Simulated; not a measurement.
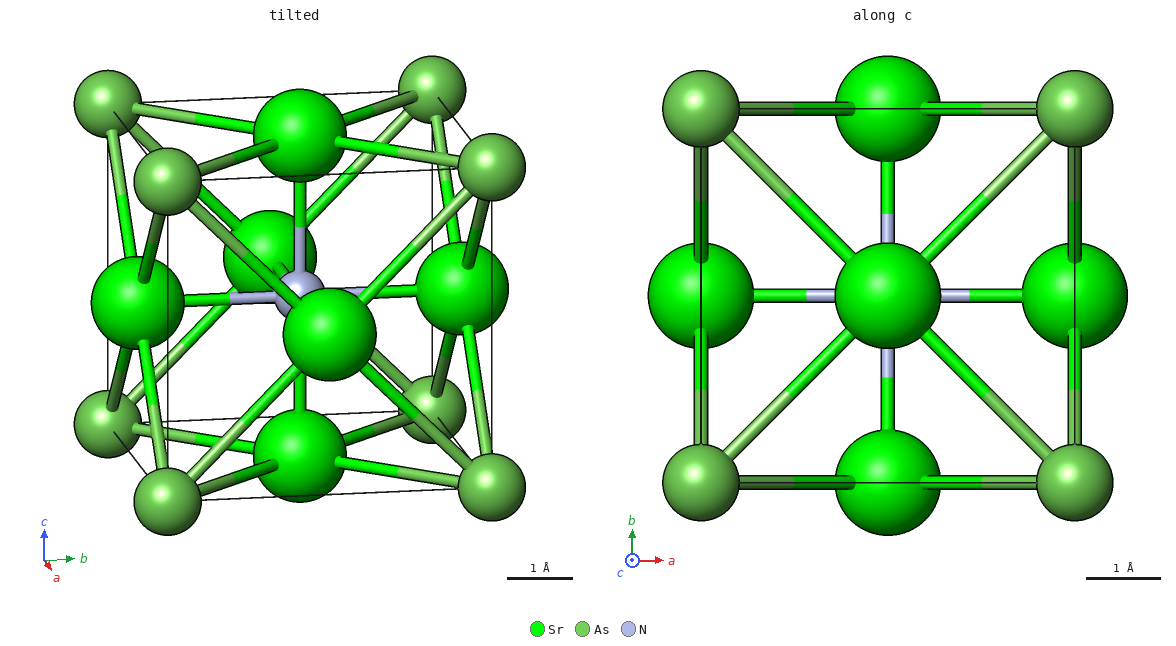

Shown here is a ball-and-stick view of the crystal, taken slightly off an axis and along the c axis. One conventional unit cell is framed, with atoms on its boundary repeated.

Sr3AsN, cubic antiperovskite, space group Pm-3m (No. 221), a = 5.087 Å, b = 5.087 Å, c = 5.087 Å, α = 90.00°, β = 90.00°, γ = 90.00°. Starting structure: a structure listed in the Materials Project. Earlier steps of the study, as a rule a relaxation of our own, may have changed the cell and positions, so they can lie some per cent off the listed ones. An electronic-structure calculation with the program was run on it.

This one geometry was computed with an electronic-structure code (DFT, plane waves, PAW) at six levels of theory: PBE with spin-orbit coupling, PBE, r2SCAN, dielectric-dependent PBE0 (fraction 1/eps_inf of PBE), PBE0 and LDA. It was relaxed beforehand with r2SCAN.

**Which level gives the highest pressure at this volume, and what does that say about its equilibrium volume?**

Highest: PBE with spin-orbit coupling (0.7 GPa), PBE (0.8 GPa) and dielectric-dependent PBE0 (fraction 1/eps_inf of PBE) (0.4 GPa), which points to the largest equilibrium volume. Lowest, with the smallest volume: LDA (-3.1 GPa). Levels within 0.5 GPa of each other can't be told apart.

**How does the band gap change with the level of theory?**

LDA: a gap of 0.36 eV, direct; PBE with spin-orbit coupling: a gap of 0.45 eV, direct; PBE: a gap of 0.47 eV, direct; r2SCAN: a gap of 0.80 eV, direct; dielectric-dependent PBE0 (fraction 1/eps_inf of PBE): a gap of 1.03 eV, direct; PBE0: a gap of 1.89 eV, direct.

**Collect the results in a table.**

| level | cutoff (eV) | k-mesh of the run's cell | gap (eV) | pressure (GPa) |
| --- | --- | --- | --- | --- |
| PBE with spin-orbit coupling | 420 | 6×6×6 | 0.45 | 0.7 |
| PBE | 420 | 6×6×6 | 0.47 | 0.8 |
| r2SCAN | 500 | 6×6×6 | 0.80 | 0.0 |
| dielectric-dependent PBE0 (fraction 1/eps_inf of PBE) | 420 | 4×4×4 | 1.03 | 0.4 |
| PBE0 | 420 | 4×4×4 | 1.89 | -0.2 |
| LDA | 420 | 6×6×6 | 0.36 | -3.1 |

Gaps are taken on the k-mesh, the band path or extra points of each run.

Time and hardware: 6 timed runs behind this (inputs of 5 atoms) took 1.4 to 48 s of wall time each (median 7.5 s), on 4 threads of Arm Neoverse V2. Of these: LDA single point, 1.4 s; PBE band structure, 2.4 s; r2SCAN single point, 3.6 s; PBE0 single point, 35 s. Launch command: `dft run input.yaml --threads 4 --pin off --max-ram 5529MiB --backend cpu --events-out ev --progress --plain --runs-dir out`. The times give a sense of scale, and aren't a controlled comparison. The hosts were shared, and the program was a development build.
